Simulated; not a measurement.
# Yb3In3AuGe2 (P-62m): the equilibrium volume

Aim: the volume at which the pressure of Yb3In3AuGe2 (P-62m) vanishes.

Program: an electronic-structure code. Level of theory: DFT PBEsol, scalar-relativistic, plane waves, PAW. These are calculated values, not measurements.

2 further runs of the same task are left out: 2 that didn't finish.

### 1 The structure to begin with

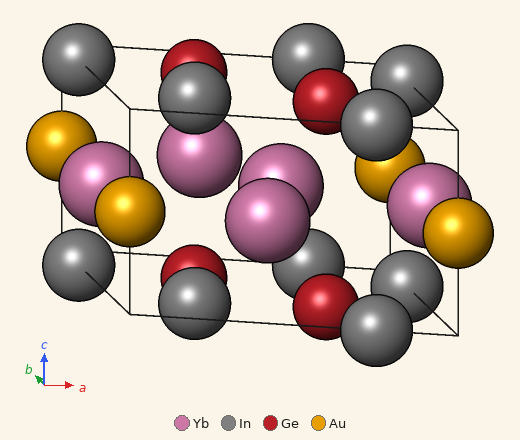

The starting structure, seen slightly off an axis (ytterbium pink, indium grey, germanium red, gold amber). Atoms on the faces are drawn again on the opposite ones.

Structure file:

```cif
data_structure
_symmetry_space_group_name_H-M 'P-62m'
_symmetry_Int_Tables_number 189
_cell_length_a 7.3396
_cell_length_b 7.3396
_cell_length_c 4.4357
_cell_angle_alpha 90.000
_cell_angle_beta 90.000
_cell_angle_gamma 120.000
_cell_volume 206.94
loop_
_atom_site_label
_atom_site_type_symbol
_atom_site_symmetry_multiplicity
_atom_site_Wyckoff_symbol
_atom_site_fract_x
_atom_site_fract_y
_atom_site_fract_z
_atom_site_occupancy
Yb1 Yb 3 g 0.41970 0.00000 0.50000 1
In1 In 3 f 0.75120 0.00000 0.00000 1
Ge1 Ge 2 c 0.33333 0.66667 0.00000 1
Au1 Au 1 b 0.00000 0.00000 0.50000 1
```

### 2 The first run (PBEsol, 3×3×4 mesh)

input.yaml

```yaml
crystal:
  lattice:
    - [7.33960552, 0.0, 0.0]
    - [-3.66980276, 6.35628483, 0.0]
    - [0.0, 0.0, 4.43568789]
  atoms:
    - { symbol: Yb, position: [0.4197, 0.0, 0.5] }
    - { symbol: Yb, position: [0.5803, 0.5803, 0.5] }
    - { symbol: Yb, position: [0.0, 0.4197, 0.5] }
    - { symbol: In, position: [0.7512, 0.0, 0.0] }
    - { symbol: In, position: [0.2488, 0.2488, 0.0] }
    - { symbol: In, position: [0.0, 0.7512, 0.0] }
    - { symbol: Ge, position: [0.3333333333, 0.6666666667, 0.0] }
    - { symbol: Ge, position: [0.6666666667, 0.3333333333, 0.0] }
    - { symbol: Au, position: [0.0, 0.0, 0.5] }
basis:
  ecutwfc: 420
kpoints:
  mp_grid: { grid: [3, 3, 4] }
hamiltonian:
  xc: pbesol
scf:
  occupations: { method: gaussian, width: 0.1 }
output:
  forces: true
  stress: true
  eigenvalues: true
```

Launch:

```console
$ dft run input.yaml --threads 8 --pin off --max-ram 14336MiB --backend cpu --events-out ev --progress --plain --runs-dir out
```

What it wrote, shortened:

```text
Warning: RAYON_NUM_THREADS=8 ignored (pool sized by the plan → 8); use --threads N
[...]
Pseudopotentials: kind: paw
Pseudopotential: Yb, paw, valence charge 24, recommended cutoff 420 eV (normal), Yb.paw
Pseudopotential: In, paw, valence charge 13, recommended cutoff 420 eV (normal), In.paw
Pseudopotential: Ge, paw, valence charge 14, recommended cutoff 420 eV (normal), Ge.paw
Pseudopotential: Au, paw, valence charge 19, recommended cutoff 420 eV (normal), Au.paw
Functional definition: PBEsol
[...]
Crystal: 9 atoms, lattice volume = 206.936 Å³
Basis set: ecut = 420 eV, 4071 PW (Γ), exchange–correlation on 100×100×60 points (8 copies of the dense FFT grid, shifted against one another)
Bands: 95, of which v1, the nominal top of the filled ones, is band 79 counted from 1 (78 counted from 0)
Symmetry: 12 space group operations
Space group: P-62m (ITA 189), of the structure as read, at distance tolerance 5.9e-5 Å
k-points: 9 of 36 (time reversal used)
[...]
SCF iter   1: F=—  HF=-79125.592303 eV  |F-HF|=—  |Δ(HF+E_count)|=         —  Δρ=1.44e-2  dr2=4.12e-1  ethr=1.77e-3  ⟨swp⟩=6.2  Hψ=3713  notcnv=0  defer=11
[...]
SCF iter   9: F=-79125.541183 eV  HF=-79125.541183 eV  |F-HF|=1.36e-8  |Δ(HF+E_count)|=   3.15e-8  Δρ=1.66e-6  dr2=4.34e-9  ethr=6.33e-11  ⟨swp⟩=5.0  Hψ=3571  notcnv=0
[...]
SCF converged after 9 iterations
Free energy (F): -79125.541183 eV
[...]
E sigma→0 (E₀):  -79125.527751 eV
Entropy (-TS):   -0.026865 eV (-2.985 meV/atom)
Fermi energy:    13.294771 eV
[...]
--- Forces (eV/Å), atoms counted from 1 ---
  atom   1  Yb    -0.01966472     0.00000000     0.00000000
  atom   2  Yb     0.00983236     0.01703015     0.00000000
  atom   3  Yb     0.00983236    -0.01703015     0.00000000
  atom   4  In    -0.02088617    -0.00000000     0.00000000
  atom   5  In     0.01044309     0.01808795     0.00000000
  atom   6  In     0.01044309    -0.01808795     0.00000000
  atom   7  Ge     0.00000000     0.00000000     0.00000000
  atom   8  Ge    -0.00000000    -0.00000000     0.00000000
[...]
--- Stress (GPa, compression-positive) ---
       -2.222980       0.000000       0.000000
        0.000000      -2.222980       0.000000
        0.000000       0.000000      -2.514938
  P = ⅓ Tr σ = -2.3203 GPa (-23.203 kbar)
--- Band table (eV; the first three rows and the last of 9) ---
[...]
```

It took 4 s on 8 threads of Arm Neoverse V1, shared host; peak memory 1 GiB.

Read off: volume 22.993 Å³/atom, pressure -2.32 GPa, no gap.

### 3 Full relaxation

Edit input.yaml of step 2 so:

```diff
@@ -18,3 +18,3 @@
 kpoints:
-  mp_grid: { grid: [3, 3, 4] }
+  mp_grid: { grid: [6, 6, 8] }
 hamiltonian:
@@ -22,3 +22,3 @@
 scf:
-  occupations: { method: gaussian, width: 0.1 }
+  occupations: { method: gaussian, width: 0.05 }
 output:
@@ -27 +27,6 @@
   eigenvalues: true
+relax:
+  adjacent_minimum: "off"
+  f_tol: 0.005
+  max_steps: 80
+  cell: { stress_tol: 0.05 }
```

Launch:

```console
$ dft run input.yaml --threads 8 --pin off --max-ram 14336MiB --backend cpu --events-out ev --progress --plain --runs-dir out
```

What it wrote:

```text
Warning: RAYON_NUM_THREADS=8 ignored (pool sized by the plan → 8); use --threads N
Engine: dft, aarch64-unknown-linux-gnu
Pseudopotentials: kind: paw
Pseudopotential: Yb, paw, valence charge 24, recommended cutoff 420 eV (normal), Yb.paw
Pseudopotential: In, paw, valence charge 13, recommended cutoff 420 eV (normal), In.paw
Pseudopotential: Ge, paw, valence charge 14, recommended cutoff 420 eV (normal), Ge.paw
Pseudopotential: Au, paw, valence charge 19, recommended cutoff 420 eV (normal), Au.paw
Functional definition: PBEsol
  exchange = pbesol_x
  correlation = pbesol_c
Crystal: 9 atoms, lattice volume = 206.936 Å³
Basis set: ecut = 420 eV, 4071 PW (Γ), exchange–correlation on 100×100×60 points (8 copies of the dense FFT grid, shifted against one another)
Bands: 95, of which v1, the nominal top of the filled ones, is band 79 counted from 1 (78 counted from 0)
Symmetry: 12 space group operations
Space group: P-62m (ITA 189), of the structure as read, at distance tolerance 5.9e-5 Å
k-points: 35 of 288 (time reversal used)
Non-local potential: Yb, projectors of the file, l = 0: 3, l = 1: 2, l = 2: 2, l = 3: 3
Non-local potential: In, projectors of the file, l = 0: 2, l = 1: 2, l = 2: 2, l = 3: 2
Non-local potential: Ge, projectors of the file, l = 0: 2, l = 1: 2, l = 2: 3, l = 3: 1
Non-local potential: Au, projectors of the file, l = 0: 3, l = 1: 2, l = 2: 2, l = 3: 1
PAW form: soft (Blöchl's): semilocal exchange-correlation on the pseudo side does not see the compensation charge
PAW frozen core: Yb, regenerated for the run's functional, and the local potential with it (the file was generated under x = pbe(κ = 0.804, μ = 0.2195149727645171), c = pbe(β = 0.06672455060314922))
PAW frozen core: In, regenerated for the run's functional, and the local potential with it (the file was generated under x = pbe(κ = 0.804, μ = 0.2195149727645171), c = pbe(β = 0.06672455060314922))
PAW frozen core: Ge, regenerated for the run's functional, and the local potential with it (the file was generated under x = pbe(κ = 0.804, μ = 0.2195149727645171), c = pbe(β = 0.06672455060314922))
PAW frozen core: Au, regenerated for the run's functional, and the local potential with it (the file was generated under x = pbe(κ = 0.804, μ = 0.2195149727645171), c = pbe(β = 0.06672455060314922))
PAW one-centre angular grid: Yb, 590 points (default); XC on 64 Gauss nodes
PAW one-centre angular grid: In, 590 points (default); XC on 64 Gauss nodes
PAW one-centre angular grid: Ge, 590 points (default); XC on 64 Gauss nodes
PAW one-centre angular grid: Au, 590 points (default); XC on 64 Gauss nodes
Initial density: superposition of atomic densities (neutral atoms: chi_scale 0, normalization atom), corrected by the library's trained network
Initial wavefunctions: pseudopotential atomic-orbital guess
Functional: x = pbesol(κ = 0.804, μ = 0.12345679012345678), c = pbesol(β = 0.046)
SCF iter   1: F=—  HF=-79125.632933 eV  |F-HF|=—  |Δ(HF+E_count)|=         —  Δρ=1.45e-2  dr2=4.29e-1  ethr=1.77e-3  ⟨swp⟩=6.1  Hψ=14406  notcnv=0  defer=73
preconditioner: auto → Kerker (q_TF=auto, 2.608 Å⁻¹)  [metal: Δε(μ)=0.016 eV  Ē_g=13.557 eV  σ=0.050 eV  W_gap=0.18  n_scr=56 (ndim 8)  ℏωp=31.0 eV  f_vac=0.000  D(μ)=3.74/eV (n_scr^D=26)]
SCF iter   2: F=—  HF=-79125.591627 eV  |F-HF|=—  |Δ(HF+E_count)|=   4.13e-2  Δρ=4.85e-3  dr2=6.20e-2  ethr=2.71e-4  ⟨swp⟩=2.7  Hψ=4140  notcnv=0  defer=309
SCF iter   3: F=—  HF=-79125.580359 eV  |F-HF|=—  |Δ(HF+E_count)|=   1.13e-2  Δρ=1.55e-3  dr2=1.13e-2  ethr=3.92e-5  ⟨swp⟩=2.0  Hψ=5574  notcnv=0  defer=315
SCF iter   4: F=—  HF=-79125.578916 eV  |F-HF|=—  |Δ(HF+E_count)|=   1.44e-3  Δρ=5.75e-4  dr2=1.60e-3  ethr=7.15e-6  ⟨swp⟩=2.0  Hψ=4018  notcnv=0  defer=315
SCF iter   5: F=—  HF=-79125.579102 eV  |F-HF|=—  |Δ(HF+E_count)|=   1.87e-4  Δρ=1.77e-4  dr2=1.72e-4  ethr=1.01e-6  ⟨swp⟩=2.0  Hψ=5621  notcnv=0  defer=315
SCF iter   6: F=—  HF=-79125.579071 eV  |F-HF|=—  |Δ(HF+E_count)|=   3.18e-5  Δρ=8.35e-5  dr2=3.05e-5  ethr=1.09e-7  ⟨swp⟩=2.0  Hψ=5753  notcnv=0  defer=315
SCF iter   7: F=—  HF=-79125.579003 eV  |F-HF|=—  |Δ(HF+E_count)|=   6.78e-5  Δρ=3.32e-5  dr2=6.35e-6  ethr=1.93e-8  ⟨swp⟩=2.0  Hψ=5150  notcnv=0  defer=316
SCF iter   8: F=—  HF=-79125.578999 eV  |F-HF|=—  |Δ(HF+E_count)|=   3.59e-6  Δρ=2.15e-5  dr2=1.39e-6  ethr=4.02e-9  ⟨swp⟩=2.1  Hψ=5765  notcnv=0  defer=316
SCF iter   9: F=—  HF=-79125.578999 eV  |F-HF|=—  |Δ(HF+E_count)|=   3.58e-7  Δρ=9.19e-6  dr2=2.93e-7  ethr=8.79e-10  ⟨swp⟩=2.2  Hψ=5570  notcnv=0  defer=316
SCF iter  10: F=-79125.578999 eV  HF=-79125.578999 eV  |F-HF|=3.57e-8  |Δ(HF+E_count)|=   1.09e-7  Δρ=2.78e-6  dr2=2.14e-8  ethr=6.33e-11  ⟨swp⟩=12.5  Hψ=22455  notcnv=0
SCF 1 converged in 10 iterations: F = -79125.578999 eV  dr2 = 2.14e-8
relax step   1: F+E_penalty+E_count = -79125.57899884 eV  Δ(F+E_penalty+E_count) = +0.000e0 eV  max|allowed force component| = 4.694e-2 eV/Å  Δτ_max = 0.0000 Å  P = -2.251 GPa  Ω = 206.936 Å³  (10 SCF iters, dr2 threshold 1.00e-7 eV, accepted)
[... 17 lines left out ...]
relax step   2: F+E_penalty+E_count = -79125.62146964 eV  Δ(F+E_penalty+E_count) = -4.247e-2 eV  max|allowed force component| = 1.574e-1 eV/Å  Δτ_max = 0.0150 Å  P = +1.346 GPa  Ω = 195.933 Å³  energy of the carried Pulay correction = +3.210e-3 eV  (10 SCF iters, dr2 threshold 9.00e-7 eV, accepted)
[... 13 lines left out ...]
relax step   3: F+E_penalty+E_count = -79125.63803398 eV  Δ(F+E_penalty+E_count) = -1.656e-2 eV  max|allowed force component| = 5.296e-2 eV/Å  Δτ_max = 0.0153 Å  P = -0.095 GPa  Ω = 199.785 Å³  energy of the carried Pulay correction = +2.066e-3 eV  (8 SCF iters, dr2 threshold 9.00e-7 eV, accepted)
[... 11 lines left out ...]
relax step   4: F+E_penalty+E_count = -79125.63861760 eV  Δ(F+E_penalty+E_count) = -5.836e-4 eV  max|allowed force component| = 8.526e-3 eV/Å  Δτ_max = 0.0065 Å  P = -0.023 GPa  Ω = 199.631 Å³  energy of the carried Pulay correction = +2.112e-3 eV  (6 SCF iters, dr2 threshold 1.75e-7 eV, accepted)
[... 11 lines left out ...]
relax step   5: F+E_penalty+E_count = -79125.63867567 eV  Δ(F+E_penalty+E_count) = -5.807e-5 eV  max|allowed force component| = 2.931e-4 eV/Å  Δτ_max = 0.0010 Å  P = -0.001 GPa  Ω = 199.553 Å³  energy of the carried Pulay correction = +2.135e-3 eV  (7 SCF iters, dr2 threshold 8.56e-9 eV, accepted)
[... 11 lines left out ...]
relax step   6: F+E_penalty+E_count = -79125.63656797 eV  Δ(F+E_penalty+E_count) = +2.108e-3 eV  max|allowed force component| = 2.891e-4 eV/Å  Δτ_max = 0.0000 Å  P = -0.003 GPa  Ω = 199.553 Å³  stress off target by 7.25e-3 GPa  SCF on the basis re-selected at this cell (its energy is not comparable with the rows above)  (7 SCF iters)
basis re-selected at this cell: Δ(F+E_penalty+E_count) = +2.108e-3 eV, ΔP = -0.002 GPa vs the last step (what re-selecting the basis moved, of the pressure what is left beyond the Pulay correction that the steps carried, after the strain that the cell walked since its last selection, with what the two solves' SCF thresholds leave and, on support functions, any second-order correction that the steps lacked; it is no measure of the basis error at this ecutwfc). This SCF's stress stands 7.25e-3 GPa from its target on what of the cell is left free (relax.cell.stress_tol is 5.00e-2 GPa) and its largest allowed force component is 2.89e-4 eV/Å (relax.f_tol is 5.00e-3 eV/Å): within both
SCF converged after 7 iterations
Free energy (F): -79125.636568 eV
Harris-Foulkes:  -79125.636568 eV  (|F-HF|=2.91e-11)
Internal energy: -79125.629373 eV  (E = F + TS)
E sigma→0 (E₀):  -79125.632971 eV
Entropy (-TS):   -0.007195 eV (-0.799 meV/atom)
Fermi energy:    13.962951 eV
--- Per-component energies (eV) ---
  E_band       = -191.533038
  E_kinetic    = 2638.421431
  E_local      = -26635.176974  (includes V_loc(G=0)·N_el)
  E_nonlocal   = 3666.879248
  E_hartree    = 11501.662644
  E_xc         = -1514.036941
  E_vxc        = -1326.496656  (∫ρ·V_xc dr)
  E_paw        = -47475.661737  (= ΣΔE_a)
  E_vpaw       = -1538.487645  (= ΣTr[D̂ρ^β])
  E_aug_tail   = 0.002056  (compensation charges beyond the density's cutoff)
  E_ewald      = -21313.959742
  E_core_change = 6.240641  (= ΣΔE_core)
  E_smearing   = -0.007195  (= −TS)
  E_closure    = 0.000000  (closes the sum)
  Σ components = -79125.636568   (vs F -79125.636568, Δ=0.00e0)
--- Forces (eV/Å), atoms counted from 1 ---
  atom   1  Yb    -0.00028914     0.00000000     0.00000000
  atom   2  Yb     0.00014457     0.00025041     0.00000000
  atom   3  Yb     0.00014457    -0.00025041     0.00000000
  atom   4  In    -0.00009765     0.00000000     0.00000000
  atom   5  In     0.00004882     0.00008457     0.00000000
  atom   6  In     0.00004882    -0.00008457     0.00000000
  atom   7  Ge    -0.00000000     0.00000000     0.00000000
  atom   8  Ge     0.00000000     0.00000000     0.00000000
  atom   9  Au     0.00000000     0.00000000     0.00000000
  max |Σ_I F_I| component: 1.60e-16 eV/Å
--- Stress (GPa, compression-positive) ---
       -0.001014      -0.000000       0.000000
        0.000000      -0.001014       0.000000
        0.000000       0.000000      -0.007255
  P = ⅓ Tr σ = -0.0031 GPa (-0.031 kbar)
--- Band table (eV; the first three rows and the last of 35) ---
  k-point 0: bands = ["-92.6700", "-44.0897", "-44.0032", "-44.0032", "-37.4670", "-37.4604", "-37.4604", "-10.3491", "-10.3491", "-10.3431", "-10.3431", "-10.3041", "-10.3041", "-10.2651", "-10.2651", "-10.2571", "-10.2395", "-9.8969", "-9.8885", "-9.8885", "-9.8833", "-9.8133", "-9.8133", "-9.8123", "-9.7176", "-9.7176", "-0.9410", "-0.9062", "-0.9062", "-0.8304", "-0.7999", "-0.7570", "-0.7570", "-0.7188", "-0.7188", "-0.6792", "-0.6746", "-0.6746", "-0.6604", "-0.6351", "-0.6351", "3.4213", "5.8508", "6.2327", "7.6738", "7.6738", "8.6548", "8.6548", "8.7695", "9.0024", "9.0024", "9.7574", "9.7574", "12.5268", "12.6043", "13.3576", "13.4250", "13.4250", "13.4726", "13.5600", "13.5667", "13.5667", "13.5671", "13.5671", "13.5721", "13.5874", "13.5874", "13.6279", "13.6279", "13.6359", "13.6359", "13.6411", "13.6493", "13.6493", "13.6740", "13.7711", "13.8100", "14.3304", "14.3304", "15.0963", "15.1520", "15.1520", "15.2418", "15.7417", "15.7417", "16.7621", "17.3445", "17.4723", "17.4723", "18.2940", "18.2940", "18.4422", "18.5762", "18.5762", "18.6179"]
[... 3 lines left out ...]
--- Relaxed structure (5 steps of the walk, 5 accepted, 1 SCFs on fresh bases) ---
  F+E_penalty+E_count = -79125.63656797 eV   max|allowed force component| = 2.891e-4 eV/Å   (the final SCF, on the basis selected at the relaxed cell)
  cell:  # Å, volume = 199.5525 Å³
    - [7.276144383992704, 0.0, 0.0]
    - [-3.638072191996352, 6.301325878141157, 0.0]
    - [0.0, 0.0, 4.352351834786349]
  atoms:
    - { symbol: Yb, position: [0.41829048608247543, -4.1695299175838416e-20, 0.5] }
    - { symbol: Yb, position: [0.5817095139175247, 0.5817095139175246, 0.5] }
    - { symbol: Yb, position: [-2.7755575615628914e-17, 0.4182904860824754, 0.5] }
    - { symbol: In, position: [0.7501292837232112, -4.1695299175838416e-20, 0.0] }
    - { symbol: In, position: [0.24987071627678886, 0.24987071627678886, 0.0] }
    - { symbol: In, position: [-5.551115123125783e-17, 0.7501292837232111, 0.0] }
    - { symbol: Ge, position: [0.33333333333333326, 0.6666666666666666, 0.0] }
    - { symbol: Ge, position: [0.6666666666666667, 0.33333333333333326, 0.0] }
    - { symbol: Au, position: [-9.634867967950023e-20, -4.169529917583855e-20, 0.5] }
```

Run time: 90 s. Hardware: 8 threads of Arm Neoverse V1, shared host; peak memory 1.4 GiB.

The steps of the relaxation:

```
step  energy from step 1 (meV/atom)  largest force component (eV/Å)  pressure (GPa)  volume (Å³/atom)
   1                            0.0                           0.047           -2.25            22.993
   2                           -4.7                           0.157            1.35            21.770
   3                           -6.6                           0.053           -0.09            22.198
   4                           -6.6                           0.009           -0.02            22.181
   5                           -6.6                           0.000            0.00            22.173
   6                           -6.4                           0.000            0.00            22.173
```

Step 1 is the start. Step 6 repeats the geometry before it on a plane-wave basis chosen anew for the final cell, which shifts the energy by +0.2 meV/atom. The run keeps the 12 symmetry operations that it found, so it can't reach a distortion that breaks them.

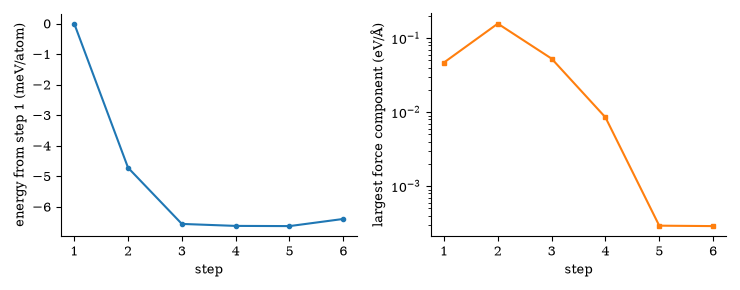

Energy (left) and largest force (right) by step.

Read off: volume 22.173 Å³/atom, pressure 0.00 GPa, a metal on this mesh.

### 4 The cell, before and after

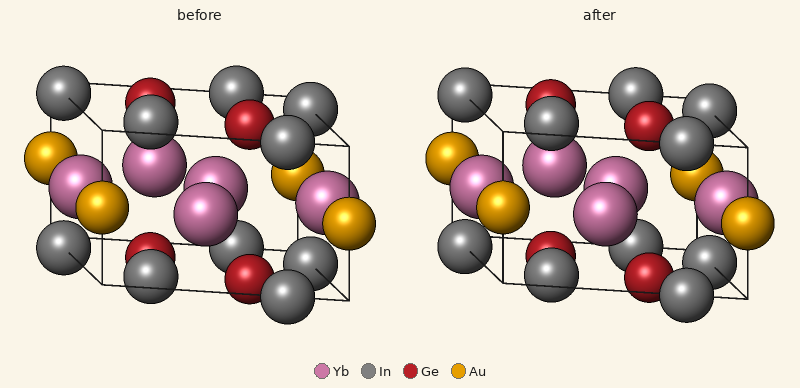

The structure before (left) and after (right), at one scale.

The cell before and after:

| cell as typed | before | after | change |
| --- | --- | --- | --- |
| a (Å) | 7.340 | 7.276 | -0.9 % |
| b (Å) | 7.340 | 7.276 | -0.9 % |
| c (Å) | 4.436 | 4.352 | -1.9 % |
| volume (Å³/atom) | 22.993 | 22.173 | -3.6 % |
| shortest distance (Å) | 2.809 | 2.779 | -1.0 % |
| space group | P-62m | P-62m | same |

### 5 Outcome

| quantity | value |
| --- | --- |
| volume | 22.173 Å³/atom |
| pressure | 0.00 GPa |
| conventional cell | a = 7.276 Å, b = 7.276 Å, c = 4.352 Å, α = 90.00°, β = 90.00°, γ = 120.00° |
| gap on the mesh | none (metal) |

Over the 2 runs shown the cell moved from 22.99 to 22.17 Å³/atom, a change of -3.6 %, where the pressure is zero within 0.01 GPa. Spin–orbit coupling is left out, though the cell holds Au; in elements this heavy it can shift levels and gaps by tenths of an eV. Spin polarisation wasn't allowed in this run. No U acts on the 4f shell, so its levels can lie too near the Fermi level.
